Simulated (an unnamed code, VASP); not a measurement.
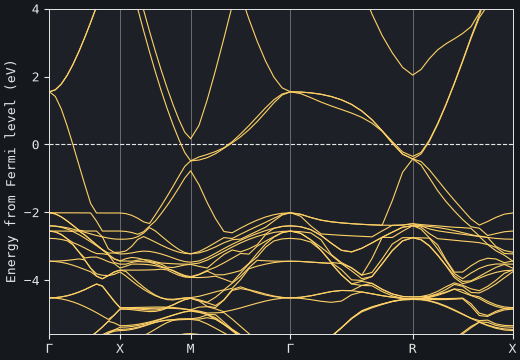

Band structure. Energies are counted from the Fermi level.

Q: Which system does the plot belong to?
A. rocksalt LuSb, space group Fm-3m, 2 atoms in the primitive cell (cubic a = 6.079 Å); PBEsol
B. AuAg3, space group Pm-3m (No. 221), 4 atoms in the cell (cubic a = 4.111 Å); PBEsol
C. rocksalt CaS, space group Fm-3m (No. 225), 2 atoms in the primitive cell (cubic a = 5.663 Å); PBE

A: B. A metal: 3 bands cross the Fermi level along this path. A simple cubic lattice: the path Γ–X–M–Γ–R–X runs through the special points of its Brillouin zone.

Computed with the unnamed code: PBEsol, all-electron LAPW, no spin polarisation, no spin-orbit coupling, 7×7×7 k mesh, Fermi-Dirac smearing of 0.05 eV.

Spin-orbit coupling is left out, which matters for Au. The cell is at −5 GPa in this functional. The cell comes from a database of computed structures, and whether it is the stable form of this composition wasn't checked. Bands are joined in order of energy, so crossings between the computed points show as kinks or gaps.

Wall times: PBEsol band structure in the unnamed code (2 runs, 2 to 4 atoms), 21 to 22 s each on 1 to 2 threads. They ran on various Arm Neoverse and Intel Xeon processors. The times give a sense of scale, and aren't a controlled comparison. The hosts were shared, and the unnamed code was a development build.
